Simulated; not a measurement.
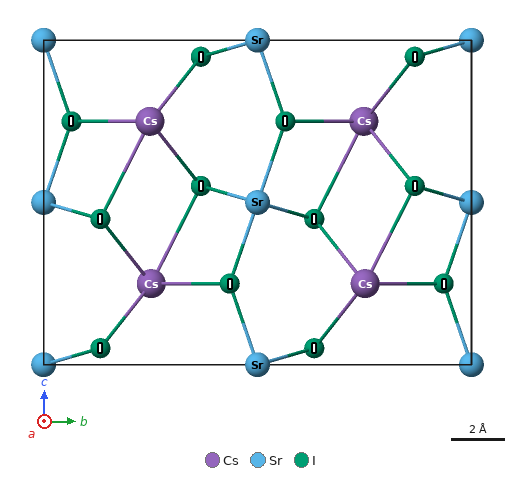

Starting structure of solid CsSrI$_{3}$ (built on the database_63 type). Style: ball-and-stick. Shown: the conventional cell (2 times the calculation's cell), along the a axis. Lengths and directions refer to the drawn axes.

Case: structure listed in a database for this formula (Cmcm, No. 63).

These are results of an electronic-structure code, DFT PBE, scalar-relativistic, plane waves, PAW, not measurements.

Input file:
```yaml
crystal:
  lattice:
    - [2.4402929, -8.12920246, 0.0]
    - [2.4402929, 8.12920246, 0.0]
    - [0.0, 0.0, 12.32933082]
  atoms:
    - { symbol: Cs, position: [0.24847966, 0.75152034, 0.25] }
    - { symbol: Cs, position: [0.75152034, 0.24847966, 0.75] }
    - { symbol: Sr, position: [0.5, 0.5, 0.0] }
    - { symbol: Sr, position: [0.5, 0.5, 0.5] }
    - { symbol: I, position: [0.13259888, 0.86740112, 0.94914337] }
    - { symbol: I, position: [0.86740112, 0.13259888, 0.44914337] }
    - { symbol: I, position: [0.13259888, 0.86740112, 0.55085663] }
    - { symbol: I, position: [0.86740112, 0.13259888, 0.05085663] }
    - { symbol: I, position: [0.5650987, 0.4349013, 0.25] }
    - { symbol: I, position: [0.4349013, 0.5650987, 0.75] }
basis:
  ecutwfc: 420
kpoints:
  mp_grid: { grid: [6, 6, 2] }
hamiltonian:
  xc: pbe
scf:
  occupations: { method: gaussian, width: 0.02 }
output:
  forces: true
  stress: true
  eigenvalues: true
relax:
  adjacent_minimum: "off"
  f_tol: 0.01
  max_steps: 80
  cell: { stress_tol: 0.05 }
```

Launched with:
```bash
dft run input.yaml --threads 1 --pin off --max-ram 2560MiB --backend cpu --events-out ev --progress --plain --runs-dir out
```

What does the optimiser find from here?

Answer. Over 3 accepted moves (4 points after the start) the energy falls by 1.4 meV per atom. Largest force component: 0.025 eV/Å at the start, 0.0036 eV/Å at the end. The pressure goes from 0.32 to −0.01 GPa. The SCF was repeated once at an unchanged geometry on a basis and grid sized afresh for the cell, which shifted the energy by 0.1 meV per atom at most. The largest moves relative to the cell, 0.050 Å, are those of Cs1 and Cs2. Cs1 goes along +b. By element the largest moves are Cs 0.050 Å, I 0.031 Å. Sr stays in place. The drawn cell changes as follows: a 4.881 → 4.899 Å (+0.4 %), b 16.258 → 16.444 Å (+1.1 %), c 12.329 → 12.451 Å (+1.0 %); the volume changes by +2.5 %. Near-neighbour distances that change, for instance: Cs1–I6 3.965 → 4.036 Å, Sr3–I10 3.259 → 3.281 Å, Cs1–I9 3.853 → 3.871 Å, Sr3–I5 3.316 → 3.334 Å. The space group stays Cmcm (No. 63).

After the run, drawn alike:

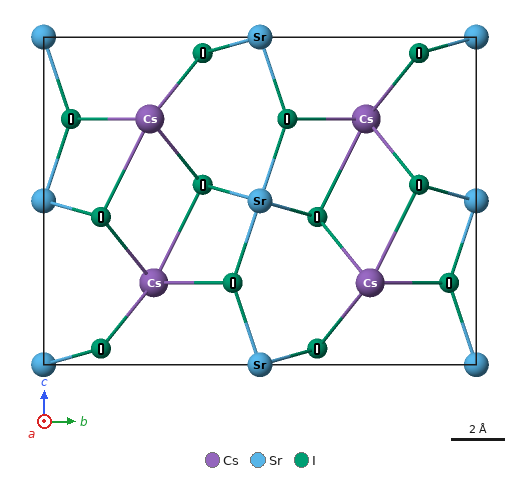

The PBE cell relaxation behind this (10 atoms in its input) took 7.5 min of wall time on one thread of Arm Neoverse V1, with a peak memory of 1.2 GiB. The host was shared with other jobs. The program was a development build.
